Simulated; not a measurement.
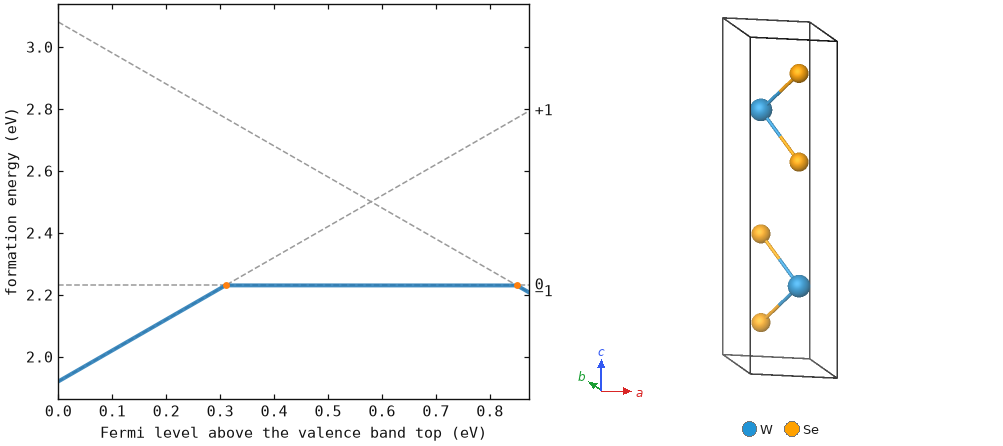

Calculation: charge states of a point defect in a periodic supercell, each relaxed, energies over the elements' standard states with the Fermi level at the host's valence band top, point-charge and potential alignment terms added, no band filling term, levels over that top; plane waves with PAW datasets; energies extrapolated to zero smearing. Level: PBE with D3(BJ), allowed.

- host atoms in supercell: 42
- wave cutoff: 420 eV
- k mesh: 2×2×2
- occupations: Gaussian
- smearing width: 0.01 eV
- k shift: (0, 0, 0) (mesh steps)
- start displacement: 0 Å
- defect kind: substitution
- removed element: W
- added element: Fe
- defect place: (0.6667, 0.3333, 0.25) (fraction of the host cell vector)
- host gap: 0.872 eV
- static dielectric xx yy zz: (15.76, 15.76, 8.22)

Cell as given: a = 3.279 Å, b = 3.279 Å, c = 12.793 Å, α = 90.00°, β = 90.00°, γ = 120.00°; 6 atoms.

Formation energy of each charge state against the Fermi level for substitution (removed W, added Fe) in WSe₂. The thick line follows the lowest charge state; the axis spans the host's computed gap. The cell is drawn beside the plot.

The stable charge changes at 0.31 eV (+1/0) and 0.85 eV (0/−1) above the valence band top. Of the charges run, the lowest is +1 at the valence band top, 0 at mid-gap and −1 at the conduction band bottom, 0.87 eV higher. With the Fermi level at mid-gap the formation energy is 2.2 eV against the elements' standard states.

Caveats: a crossing between the sampled k points may be missed; another magnetic order may lie lower; charged cell in a neutralising background; coarse k mesh; narrow smearing for a metal; potential alignment in doubt; small supercell; symmetry that the supercell leaves at the site kept.

Wall-clock times with 42 atoms in the input: PBE+D3(BJ) single point, 11 s; PBE+D3(BJ) relaxation (3 runs), 4.6 to 5.6 min each. They ran on 4 threads of Intel Xeon 6975P-C (Granite Rapids). Launch command: `dft run input.yaml --threads 4 --pin off --max-ram 10240MiB --backend cpu --events-out ev --progress --plain --runs-dir out`. This isn't a like-for-like benchmark. The machines were shared, so the times are rough. The program was a development build.
